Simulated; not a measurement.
```
CELL_PARAMETERS angstrom
-7.67876 0.00000 0.05478
0.00000 7.71965 0.00000
1.86453 -3.85982 -6.51732
ATOMIC_POSITIONS crystal
Ta 0.17678 0.59873 0.20454
Ta 0.17678 0.10581 0.20454
Ta 0.67690 0.60519 0.20819
Ta 0.67690 0.10300 0.20819
Ta 0.32286 0.39387 0.78901
Ta 0.32286 0.89514 0.78901
Ta 0.82184 0.39653 0.79217
Ta 0.82184 0.89564 0.79217
O 0.18231 0.35747 0.21494
O 0.67655 0.84965 0.19929
O 0.67085 0.34946 0.19893
O 0.32004 0.15444 0.80888
O 0.31968 0.63365 0.76731
O 0.83390 0.15451 0.80903
O 0.82156 0.64979 0.79957
O 0.40449 0.05192 0.13002
O 0.40449 0.57810 0.13002
O 0.91241 0.06166 0.13651
O 0.91241 0.57485 0.13651
O 0.09470 0.92906 0.87613
O 0.09470 0.44707 0.87613
O 0.59141 0.93685 0.87074
O 0.59141 0.43389 0.87074
O 0.24985 0.22218 0.49222
O 0.24985 0.77004 0.49222
O 0.74895 0.24856 0.50104
O 0.74895 0.75248 0.50104
```

Theory: DFT PBEsol, scalar-relativistic, plane waves, PAW.

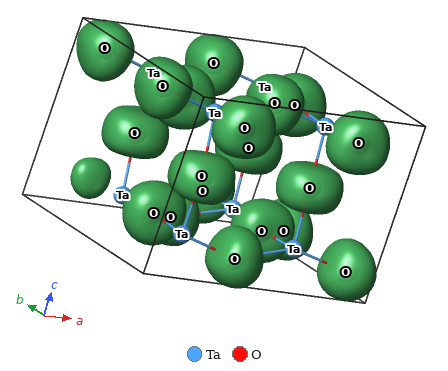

Ta8O19 (cell with a defect). Isosurface of the ELF at 0.65 (green), seen slightly off an axis. Core shells and regions of very low density are left out. Sticks mark near contacts.

What do the ELF domains correspond to?

The surface consists of 19 regions wrapped around O (the valence shell of each) and one pocket between the atoms, centred on no nucleus (multi-centre or interstitial), counted in one cell of 27 atoms. Regions shared between cells count once.

Values along some short contacts:
Ta–O (1.88 Å): the ELF peaks at about 0.80 in the valence shell of O, 0.6 Å from its nucleus, and drops to about 0.25 between the two atoms (no shared electron pair shows on this line). Ta–O (1.93 Å): the ELF peaks at about 0.85 in the valence shell of O, 0.6 Å from its nucleus, and drops to about 0.25 between the two atoms (no localised pair shows between them).

Does the calculation make it a metal, or give it a gap?

It is metallic or semimetallic at this level of theory: no gap opens.

Time and hardware: the PBEsol relaxation behind this (27 atoms in its input) took 39 s of wall time on 4 threads of Arm Neoverse V2, with a peak memory of 1.4 GiB. The command was `dft run input.yaml --threads 4 --pin off --max-ram 10240MiB --backend cpu --events-out ev --progress --plain --runs-dir out`. The host was shared with other jobs. The program was a development build.
